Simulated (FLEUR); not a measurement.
**Energy of SiC along an even scaling of the cell**

System: SiC (P6₃mc, 4 atoms in the cell).
Method: Kohn-Sham DFT of a periodic cell, PBE, all-electron, no spin polarisation (FLEUR MaX-R8.1 (later development tree)).

The 7 runs differ only in the geometry, by an even scaling of the cell at fixed fractional positions. The structure derives from an entry of the Crystallography Open Database.

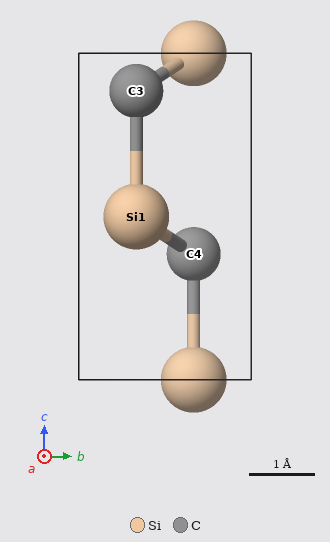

Figure 1. The structure of run 4 (ball-and-stick view of the cell of the calculation, along the a axis; atoms are numbered from 1 in the order of the input).

## Input of run 4
```
<?xml version="1.0" encoding="UTF-8" standalone="no"?>
<fleurInput fleurInputVersion="0.39">
   <comment>
      SiC                                                                                                 
   </comment>
   <calculationSetup>
      <cutoffs Kmax="4.88" Gmax="15.1" GmaxXC="15.1" numbands="0"/>
      <scfLoop itmax="60" minDistance="0.00001" maxIterBroyd="15" imix="Anderson" alpha="0.05" precondParam="0.0" spinf="2.0" sdNocoIR="T"/>
      <coreElectrons ctail="T" frcor="F" kcrel="0" coretail_lmax="0"/>
      <xcFunctional name="pbe" relativisticCorrections="F"/>
      <magnetism jspins="1"/>
      <soc l_soc="F" theta="0.0" phi="0.0" spav="F"/>
      <expertModes spex="0" secvar="F"/>
      <geometryOptimization l_f="T" forcealpha="1.0" forcemix="BFGS" epsdisp="0.0005" epsforce="0.0002"/>
      <ldaU l_linMix="F" mixParam="0.05" spinf="1.0"/>
   </calculationSetup>
   <cell>
      <bzIntegration valenceElectrons="32.0" mode="hist" fermiSmearingEnergy="0.00183747">
         <kPointListSelection listName="default-1"/>
         <!-- k-points included here -->
         <xi:include xmlns:xi="http://www.w3.org/2001/XInclude" href="kpts.xml"> </xi:include>
      </bzIntegration>
      <!-- symmetry operations included here -->
      <xi:include xmlns:xi="http://www.w3.org/2001/XInclude" href="sym.xml"> </xi:include>
      <bulkLattice scale="1.0">
         <bravaisMatrix>
            <row-1>    5.8127975592696002     0.0000000000000000     0.0000000000000000</row-1>
            <row-2>   -2.9063987796348001     5.0340303533063020     0.0000000000000000</row-2>
            <row-3>    0.0000000000000000     0.0000000000000000     9.5393374769807995</row-3>
         </bravaisMatrix>
      </bulkLattice>
   </cell>
   <atomSpecies>
      <species name="Silicon (Si)" element="Si" atomicNumber="14">
         <mtSphere radius="1.7" gridPoints="579" logIncrement="0.019"/>
         <atomicCutoffs lmax="8" lnonsphr="6"/>
         <electronConfig flipSpins="F">
            <coreConfig>(1s1/2)</coreConfig>
            <valenceConfig>(2s1/2) (2p1/2) (2p3/2) (3s1/2) (3p1/2) (3p3/2)</valenceConfig>
            <stateOccupation state="(3p1/2)" spinUp="0.333333" spinDown="0.333333"/>
            <stateOccupation state="(3p3/2)" spinUp="0.666667" spinDown="0.666667"/>
         </electronConfig>
         <energyParameters s="3" p="3" d="3" f="4"/>
         <lo type="SCLO" l="0" n="2" eDeriv="0"/>
         <lo type="SCLO" l="1" n="2" eDeriv="0"/>
         <lo type="SCLO" l="2" n="3" eDeriv="2"/>
         <lo type="SCLO" l="3" n="4" eDeriv="2"/>
      </species>
      <species name="Carbon (C)" element="C" atomicNumber="6">
         <mtSphere radius="1.47" gridPoints="503" logIncrement="0.02"/>
         <atomicCutoffs lmax="8" lnonsphr="6"/>
         <electronConfig flipSpins="F">
            <coreConfig>(1s1/2)</coreConfig>
            <valenceConfig>(2s1/2) (2p1/2) (2p3/2)</valenceConfig>
            <stateOccupation state="(2p1/2)" spinUp="0.333333" spinDown="0.333333"/>
            <stateOccupation state="(2p3/2)" spinUp="0.666667" spinDown="0.666667"/>
         </electronConfig>
         <energyParameters s="2" p="2" d="3" f="4"/>
         <lo type="SCLO" l="0" n="2" eDeriv="2"/>
         <lo type="SCLO" l="1" n="2" eDeriv="2"/>
         <lo type="SCLO" l="2" n="3" eDeriv="2"/>
      </species>
   </atomSpecies>
   <atomGroups>
      <atomGroup species="Silicon (Si)">
         <relPos label="                   1">-1.000/3.000 1.000/3.000 1.000/2.000</relPos>
         <relPos label="                   2">1.000/3.000 -1.000/3.000 .0000000000</relPos>
         <force calculate="T" relaxXYZ="TTT"/>
      </atomGroup>
      <atomGroup species="Carbon (C)">
         <relPos label="                   3">-1.000/3.000 1.000/3.000 -.1150000000</relPos>
         <relPos label="                   4">1.000/3.000 -1.000/3.000 .3850000000</relPos>
         <force calculate="T" relaxXYZ="TTT"/>
      </atomGroup>
   </atomGroups>
   <output dos="F" band="F" slice="F">
      <checks vchk="F" cdinf="F"/>
      <bandDOS minEnergy="-.5*Htr" maxEnergy="0.5*Htr" sigma="0.015" storeEVData="T"/>
      <vacuumDOS vacdos="F" integ="F" star="F" nstars="0" locx1="0.0" locy1="0.0" locx2="0.0" locy2="0.0" nstm="0" tworkf="0.0"/>
      <unfoldingBand unfoldBand="F" supercellX="1" supercellY="1" supercellZ="1"/>
      <plotting iplot="0" polar="F">
         <plot TwoD="T" vec1="  1.0  0.0  0.0" vec2="  0.0  1.0  0.0" vec3="  0.0  0.0  1.0" zero="  0.0  0.0  0.0" file="plot"/>
      </plotting>
      <chargeDensitySlicing numkpt="0" minEigenval="0.0" maxEigenval="0.0" nnne="0" pallst="F"/>
      <specialOutput eonly="F"/>
      <moessbauerParams electricFieldGradient="T" isomerShift="T" coreHyperfine="T" valenceHyperfine="T"/>
      <magneticCircularDichroism mcd="F" energyLo="-10.0" energyUp="0.0"/>
   </output>
  <!-- We include the file relax.xml here to enable relaxations (see documentation) -->
  <xi:include xmlns:xi="http://www.w3.org/2001/XInclude" href="relax.xml"> <xi:fallback/> </xi:include>
</fleurInput>
```

Command:
```bash
inpgen -f crystal.txt -profile fastHighL; fleur_MPI
```

Run 3 has the same physical settings and fractional positions; its lattice vectors (Å) are:
```
   3.055355    0.000000    0.000000
  -1.527678    2.646015    0.000000
   0.000000    0.000000    5.014120
```

## Results, with one run withheld

| run | volume per atom (Å³) | free energy per atom, from the lowest run given (meV) | gap on the mesh (eV) |
| --- | --- | --- | --- |
| 1 | 9.721 | 45.62 | 2.38 |
| 2 | 9.927 | 24.13 | 2.41 |
| 3 | 10.134 | ? | ? |
| 4 | 10.341 | 1.98 | 2.48 |
| 5 | 10.548 | 0.00 | 2.51 |
| 6 | 10.755 | 3.34 | 2.52 |
| 7 | 10.961 | 11.49 | 2.48 |

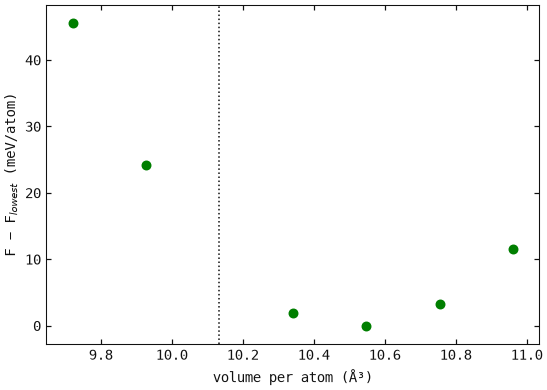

Figure 2. Free energy per atom of the runs given; the dotted line marks run 3.

Fit the runs given and predict run 3.

A cubic polynomial in V^(−2/3) (the Birch–Murnaghan form), fitted to the 6 runs given, misses them by at most 0.03 meV per atom. With x = V^(−2/3) − 0.21042 Å⁻², it reads F = 1.5342 + 1517 x + 3.6169e+05 x² + 1.4197e+05 x³ (meV per atom). At run 3 it gives 9.79 meV per atom, and the run itself gives 9.87. The fit has its minimum at 10.517 Å³ per atom, where V d²F/dV² gives 212 GPa. Cell shape and fractional positions are held, so this is the stiffness under even scaling; the relaxed bulk modulus wasn't computed. The gap on the mesh lies between 2.38 eV (run 1) and 2.52 eV (run 6); run 3 has 2.45 eV. These are gaps of this functional on this mesh, which can miss the band edges; they aren't the measured gap.

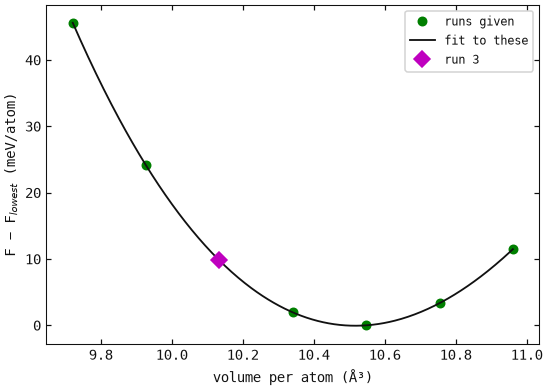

Figure 3. The fit and the withheld run.

## End of the output (run 3)
```
[...]

 Iteration:     9   Distance:       0.01121974 me/bohr^3
Nuclear radius smaller than smallest radial mesh point for atom type 2 -- skipping its core isomer shift
Nuclear radius smaller than smallest radial mesh point for atom type 2 -- skipping its isomer shift

 Iteration:    10   Distance:       0.00314164 me/bohr^3
Nuclear radius smaller than smallest radial mesh point for atom type 2 -- skipping its core isomer shift
Nuclear radius smaller than smallest radial mesh point for atom type 2 -- skipping its isomer shift

 Iteration:    11   Distance:       0.00376025 me/bohr^3
Nuclear radius smaller than smallest radial mesh point for atom type 2 -- skipping its core isomer shift
Nuclear radius smaller than smallest radial mesh point for atom type 2 -- skipping its isomer shift

 Iteration:    12   Distance:       0.00012121 me/bohr^3
Nuclear radius smaller than smallest radial mesh point for atom type 2 -- skipping its core isomer shift
Nuclear radius smaller than smallest radial mesh point for atom type 2 -- skipping its isomer shift

 Iteration:    13   Distance:       0.00004028 me/bohr^3
Nuclear radius smaller than smallest radial mesh point for atom type 2 -- skipping its core isomer shift
Nuclear radius smaller than smallest radial mesh point for atom type 2 -- skipping its isomer shift

 Iteration:    14   Distance:       0.00003464 me/bohr^3
Nuclear radius smaller than smallest radial mesh point for atom type 2 -- skipping its core isomer shift
Nuclear radius smaller than smallest radial mesh point for atom type 2 -- skipping its isomer shift

 Iteration:    15   Distance:       0.00001042 me/bohr^3
Nuclear radius smaller than smallest radial mesh point for atom type 2 -- skipping its core isomer shift
Nuclear radius smaller than smallest radial mesh point for atom type 2 -- skipping its isomer shift

 Iteration:    16   Distance:       0.00000926 me/bohr^3

 ********************************************************************
 Run finished successfully
 Stop message:
   all done
 ********************************************************************
```

Wall-clock times with 4 atoms in the input: PBE equation of state (6 runs), 2.5 to 3.7 min each; PBE single point, 4 min. They ran on one thread of Arm Neoverse V1. The times give a sense of scale, and aren't a controlled comparison. The hosts were shared, so the times are rough.
